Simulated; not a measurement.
# Single-point calculation, with input and output: SiO2

- system: SiO2 (P1, 9 atoms in the cell)
- method: DFT r2SCAN, scalar-relativistic, plane waves, PAW, no spin polarisation

The structure derives from an entry of the Crystallography Open Database. It belongs to a series of runs on one base structure; here: all atoms moved at random (sigma 0.03 A a component), cell strained at random (sigma 0.05). Figures and captions count atoms from 1; the log counts them from 0 in places.

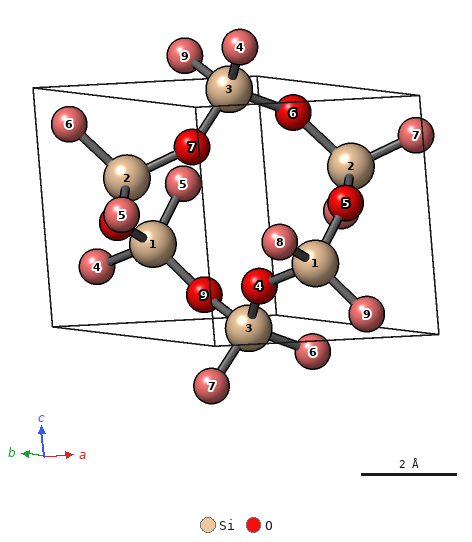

Figure 1. The structure as given in the input (ball-and-stick view of the cell of the calculation, seen at an oblique angle; neighbours outside the cell are drawn fainter; atoms are numbered from 1 in the order of the input). An atom can appear more than once, as a periodic image. Near neighbours in the periodic cell (some may lie outside the picture): Si has 4 O at 1.53 to 1.79 Å; O has 2 Si at 1.53 to 1.79 Å.

## Results in brief

- outcome: converged
- space group (tolerance 0.01 Å): P1 (1)
- electrons treated: 48
- free energy: −5338.8843 eV
- Fermi energy: 4.988 eV
- gap on the k-point mesh: 5.74 eV
- pressure: −3.13 GPa
- largest force (length of the vector): 5.227 eV/Å
- hardware: 2 threads of Intel Xeon @ 2.70GHz, 189 GiB of memory available, shared host
- wall time: 47 s (CPU time 91 s)
- peak memory: 0.73 GiB

## Input file
```yaml
crystal:
  lattice:
    - [4.951281924, 0.121448349, -0.1991053945]
    - [-2.3704636066, 4.5042507863, -0.0285524178]
    - [-0.2190161226, -0.16271549, 5.1897354906]
  atoms:
    - { symbol: Si, position: [0.4748991485, -0.0018916707, 0.3234103479] }
    - { symbol: Si, position: [-0.0023742369, 0.4585846524, 0.6662201284] }
    - { symbol: Si, position: [0.5358066357, 0.530491474, 0.0060022672] }
    - { symbol: O, position: [0.4179190283, 0.2776643468, 0.2087298231] }
    - { symbol: O, position: [0.7333107856, 0.1406476873, 0.5517327161] }
    - { symbol: O, position: [0.8520759186, 0.5865477308, 0.8886991534] }
    - { symbol: O, position: [0.2685214736, 0.4170069511, 0.7866967731] }
    - { symbol: O, position: [0.138750013, 0.7384065379, 0.4503925188] }
    - { symbol: O, position: [0.5810912336, 0.8525422904, 0.1181162718] }
basis:
  ecutwfc: 500
kpoints:
  mp_grid: { grid: [6, 6, 4] }
hamiltonian:
  xc: r2scan
scf:
  occupations: { method: gaussian, width: 0.05 }
output:
  forces: true
  stress: true
  eigenvalues: true
  write_density: true
  write_potential: true
  elf: true
  volumetric_format: npy
```

Command:
```bash
dft run input.yaml --threads 2 --pin off --max-ram 5120MiB --backend cpu --events-out ev --progress --plain --runs-dir out
```

## What the program printed
```
Engine: dft, x86_64-unknown-linux-gnu
Pseudopotentials: kind: paw
Pseudopotential: Si, paw, valence charge 4, recommended cutoff 500 eV (meta_gga), Si.paw
Pseudopotential: O, paw, valence charge 6, recommended cutoff 500 eV (meta_gga), O.paw
Functional definition: r2SCAN
  parameter k0 = 0.174
  parameter k1 = 0.065
  parameter a1 = 4.9479
  exchange = r2scan_x(k0 = k0, k1 = k1, a1 = a1)
  correlation = r2scan_c
Crystal: 9 atoms, lattice volume = 116.939 Å³
Basis set: ecut = 500 eV, 2977 PW (Γ), exchange–correlation on 160×160×160 points (64 copies of the dense FFT grid, shifted against one another)
Bands: 33, of which v1, the nominal top of the filled ones, is band 24 counted from 1 (23 counted from 0)
Symmetry: 1 space group operations
Space group: P1 (ITA 1), of the structure as read, at distance tolerance 4.9e-5 Å
k-points: 76 of 144 (time reversal used)
Non-local potential: Si, projectors of the file, l = 0: 2, l = 1: 2, l = 2: 2
Non-local potential: O, projectors of the file, l = 0: 2, l = 1: 2, l = 2: 1
PAW form: soft (Blöchl's): semilocal exchange-correlation on the pseudo side does not see the compensation charge
PAW frozen core: Si, regenerated for the run's functional (the file was generated under x = pbe(κ = 0.804, μ = 0.2195149727645171), c = pbe(β = 0.06672455060314922))
PAW frozen core: O, regenerated for the run's functional (the file was generated under x = pbe(κ = 0.804, μ = 0.2195149727645171), c = pbe(β = 0.06672455060314922))
PAW one-centre angular grid: Si, 302 points (default); XC on 160 Gauss nodes
PAW one-centre angular grid: O, 302 points (default); XC on 160 Gauss nodes
Initial density: superposition of atomic densities (neutral atoms: chi_scale 0, normalization atom), corrected by the library's trained network
Initial wavefunctions: pseudopotential atomic-orbital guess
Functional: x = r2scan, c = r2scan; τ floored in thin density (d = 2e-4 eV/Å³)
SCF iter   1: F=—  HF=-5338.651673 eV  |F-HF|=—  |Δ(HF+E_count)|=         —  Δρ=7.16e-3  dr2=6.17e-2  dr2_τ=7.64e-1  ethr=1.77e-3  ⟨swp⟩=6.5  Hψ=13156  notcnv=0  defer=94
preconditioner: auto → Resta (q_TF=auto, 2.352 Å⁻¹)  ε∞=2.8  [insulator: Δε(μ)=5.775 eV  Ē_g=17.727 eV  σ=0.050 eV  W_gap=1.00  n_scr=20 (ndim 8)  ℏωp=23.8 eV  f_vac=0.122  D(μ)=0.00/eV (n_scr^D=0)  ε∞_Penn≈2.8]
SCF iter   2: F=—  HF=-5338.886974 eV  |F-HF|=—  |Δ(HF+E_count)|=   2.35e-1  Δρ=4.69e-3  dr2=1.78e-2  dr2_τ=1.40e-3  ethr=1.29e-4  ⟨swp⟩=3.0  Hψ=5895  notcnv=0  defer=186
SCF iter   3: F=—  HF=-5338.884351 eV  |F-HF|=—  |Δ(HF+E_count)|=   2.62e-3  Δρ=8.94e-4  dr2=8.34e-4  dr2_τ=2.19e-4  ethr=3.70e-5  ⟨swp⟩=2.0  Hψ=4187  notcnv=0  defer=186
SCF iter   4: F=—  HF=-5338.884286 eV  |F-HF|=—  |Δ(HF+E_count)|=   6.46e-5  Δρ=4.28e-4  dr2=1.36e-4  dr2_τ=2.64e-5  ethr=1.74e-6  ⟨swp⟩=2.0  Hψ=3848  notcnv=0  defer=186
SCF iter   5: F=—  HF=-5338.884265 eV  |F-HF|=—  |Δ(HF+E_count)|=   2.13e-5  Δρ=1.10e-4  dr2=6.91e-6  dr2_τ=9.24e-7  ethr=2.83e-7  ⟨swp⟩=2.0  Hψ=3766  notcnv=0  defer=186
SCF iter   6: F=—  HF=-5338.884269 eV  |F-HF|=—  |Δ(HF+E_count)|=   4.67e-6  Δρ=3.64e-5  dr2=1.51e-6  dr2_τ=1.08e-7  ethr=1.44e-8  ⟨swp⟩=2.0  Hψ=3586  notcnv=0  defer=186
SCF iter   7: F=—  HF=-5338.884270 eV  |F-HF|=—  |Δ(HF+E_count)|=   1.99e-7  Δρ=1.09e-5  dr2=1.54e-7  dr2_τ=1.10e-8  ethr=3.15e-9  ⟨swp⟩=2.0  Hψ=3831  notcnv=0  defer=186
SCF iter   8: F=-5338.884270 eV  HF=-5338.884270 eV  |F-HF|=3.69e-8  |Δ(HF+E_count)|=   7.87e-8  Δρ=8.06e-6  dr2=7.14e-8  dr2_τ=3.41e-9  ethr=2.08e-10  ⟨swp⟩=16.4  Hψ=19250  notcnv=0
SCF 1 converged in 8 iterations: F = -5338.884270 eV  dr2 = 7.14e-8
  greatest PAW one-centre occupation: 0.878 electrons in one spin orbital (limit 2), on the O atom at site 6 (counted from 0), in its partial waves of l = 0
```

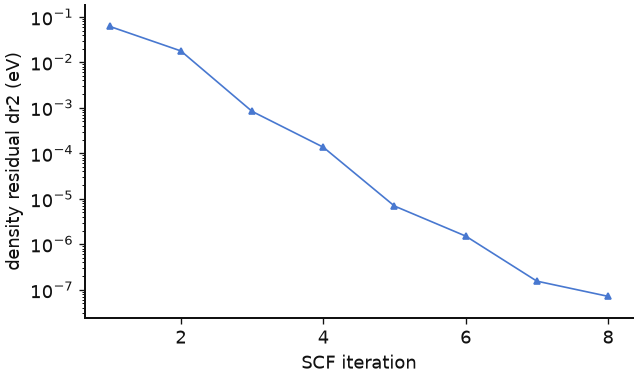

Figure 2. Convergence of the self-consistent field: density residual dr2 against the SCF iteration. The residual falls at every step.

```
SCF converged after 8 iterations
Free energy (F): -5338.884270 eV
Harris-Foulkes:  -5338.884270 eV  (|F-HF|=3.69e-8)
Internal energy: -5338.884270 eV  (E = F + TS)
E sigma→0 (E₀):  -5338.884270 eV
Fermi energy:    4.988117 eV
--- Per-component energies (eV) ---
  E_band       = -250.322030
  E_kinetic    = 1210.180181
  E_local      = -2987.060216  (includes V_loc(G=0)·N_el)
  E_nonlocal   = 353.016101
  E_hartree    = 1076.842308
  E_xc         = -598.829890
  E_vxc        = -792.644436  (∫ρ·V_xc dr)
  E_paw        = -2524.670558  (= ΣΔE_a)
  E_vpaw       = -237.429988  (= ΣTr[D̂ρ^β])
  E_aug_tail   = 0.006471  (compensation charges beyond the density's cutoff)
  E_vtau       = 49.914022  (kinetic-family band-sum trace: ∫τ·v_τ [+ j·A + Jᵃ·Aᵃ] dr)
  E_ewald      = -1867.947723
  E_core_change = -0.420944  (= ΣΔE_core)
  E_smearing   = -0.000000  (= −TS)
  E_closure    = -0.000000  (closes the sum)
  Σ components = -5338.884270   (vs F -5338.884270, Δ=0.00e0)
--- Forces (eV/Å), atoms counted from 1 ---
  atom   1  Si    -4.78538525    -0.65662669     1.99711941
  atom   2  Si    -3.27194555     2.95553728    -1.84269262
  atom   3  Si     1.82082262     1.02343045     0.62175893
  atom   4  O      1.01565009    -1.26863624     0.93463348
  atom   5  O      1.05079837     1.33706326     1.18772235
  atom   6  O      0.25198542    -0.72537071    -0.63032029
  atom   7  O      1.06810400    -0.84925423    -0.63077392
  atom   8  O      1.42433266    -0.00285554     0.11891866
  atom   9  O      1.42556472    -1.81328385    -1.75639923
  max |Σ_I F_I| component: 7.29e-5 eV/Å
--- Stress (GPa, compression-positive) ---
        1.999908      -3.948580      10.791062
       -3.948581     -15.330161      10.686999
       10.791062      10.687000       3.937915
  P = ⅓ Tr σ = -3.1308 GPa (-31.308 kbar)
--- Band table (eV; the first three rows and the last of 76) ---
  k-point 0: bands = ["-18.7188", "-17.4653", "-17.1194", "-16.5725", "-16.3472", "-15.2150", "-6.7428", "-6.2408", "-3.8952", "-3.5978", "-3.5035", "-2.9072", "-1.2666", "-1.1596", "-0.9791", "-0.7003", "0.1332", "0.3185", "0.3643", "0.8419", "0.9921", "1.2411", "1.7013", "1.9567", "7.8566", "11.4201", "11.7630", "11.8848", "12.2794", "13.3026", "13.7664", "14.6259", "14.7727"]
  k-point 1: bands = ["-18.6136", "-17.7599", "-16.9844", "-16.5572", "-16.3064", "-15.2016", "-7.3155", "-5.4420", "-4.0536", "-3.7468", "-3.5327", "-2.7394", "-1.3412", "-1.0567", "-0.8260", "-0.5514", "-0.0559", "0.0732", "0.2737", "0.7409", "0.9566", "1.2529", "1.8306", "2.0287", "8.4610", "11.1342", "11.6574", "12.0372", "12.3288", "13.1634", "13.6177", "14.1348", "14.7509"]
  k-point 2: bands = ["-18.4313", "-18.0571", "-16.9239", "-16.5464", "-16.2617", "-15.1877", "-7.6012", "-4.7361", "-4.3138", "-3.9305", "-3.6075", "-2.5610", "-1.2415", "-0.9384", "-0.8290", "-0.4407", "-0.3838", "-0.0895", "0.2443", "0.5906", "0.9100", "1.4471", "1.9423", "1.9846", "9.4755", "10.2688", "11.7586", "12.3552", "12.5237", "12.5475", "13.4643", "14.0085", "14.6040"]
  k-point 75: bands = ["-18.1785", "-17.9518", "-17.0024", "-16.9363", "-16.3094", "-15.2194", "-6.4157", "-5.5540", "-4.9512", "-3.3894", "-3.2169", "-2.7894", "-1.6237", "-1.4001", "-0.6631", "-0.5589", "-0.2024", "0.2031", "0.5421", "0.7974", "0.8864", "1.0034", "1.7041", "2.0271", "10.1436", "11.7467", "11.9088", "12.1590", "12.5704", "13.2812", "13.4562", "13.5903", "13.8931"]
```

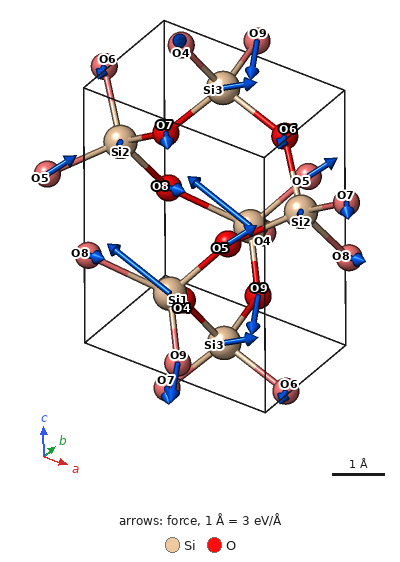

Figure 3. Forces on the atoms as blue arrows (ball-and-stick view of the cell of the calculation, seen slightly off an axis; neighbours outside the cell are drawn fainter; atoms are numbered from 1 in the order of the input). The largest act on Si1 (5.23 eV/Å); Si2 (4.78 eV/Å); O9 (2.90 eV/Å); Si3 (2.18 eV/Å), among others. The geometry is not a stationary point of this energy.

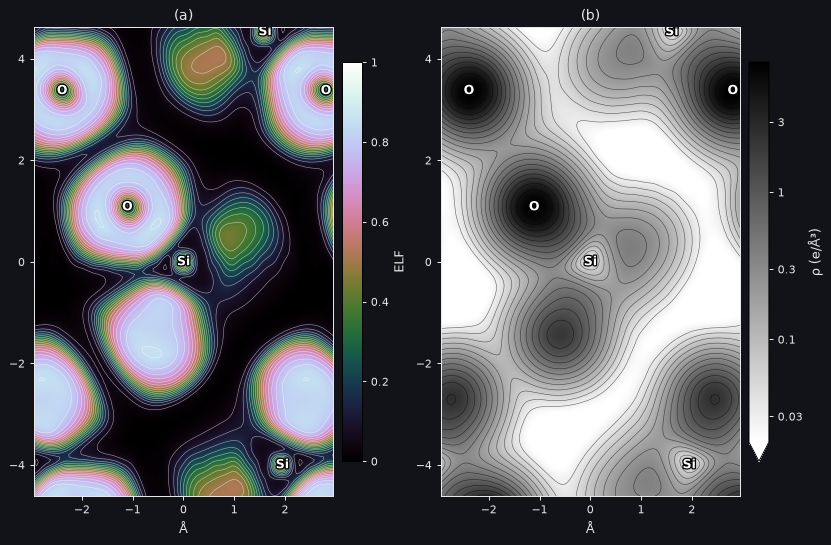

Figure 4. (a) ELF; (b) valence charge density (pseudo) on the (110) plane of the conventional cell. Atoms in the plane: Si and O. Si–O (1.68 Å): ρ at the midpoint is about 1.1 e/Å³; the ELF peaks at about 0.85 between the atoms, which marks a polar covalent bond. Away from the nuclei the density in this plane falls to 0.008 e/Å³ at its lowest. In a PAW calculation such maps are meaningful between the atoms, not at the nuclei.

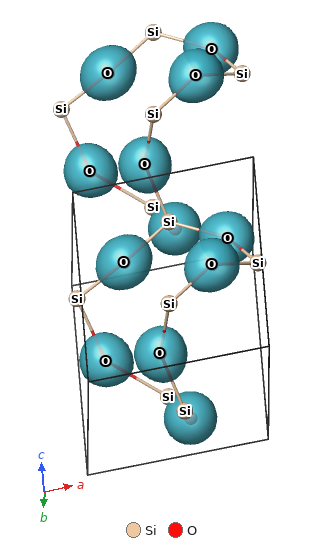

Figure 5. Isosurface of the valence electron density at 1.5 e/Å³ (cyan), seen at an oblique angle. Sticks mark near contacts. The outline is the cell set on symmetry axes. At this value the density breaks into separate islands; it holds about 50 % of the electrons treated as valence. It is pinched off along the Si–O (1.53 Å), Si–O (1.61 Å), Si–O (1.68 Å) and Si–O (1.75 Å) contacts. On the grid the lowest density along these lines, outside the cores, is 1.2 e/Å³ (Si–O, 1.53 Å), 1.1 e/Å³ (Si–O, 1.61 Å), 0.89 e/Å³ (Si–O, 1.68 Å) and 0.7 e/Å³ (Si–O, 1.75 Å).
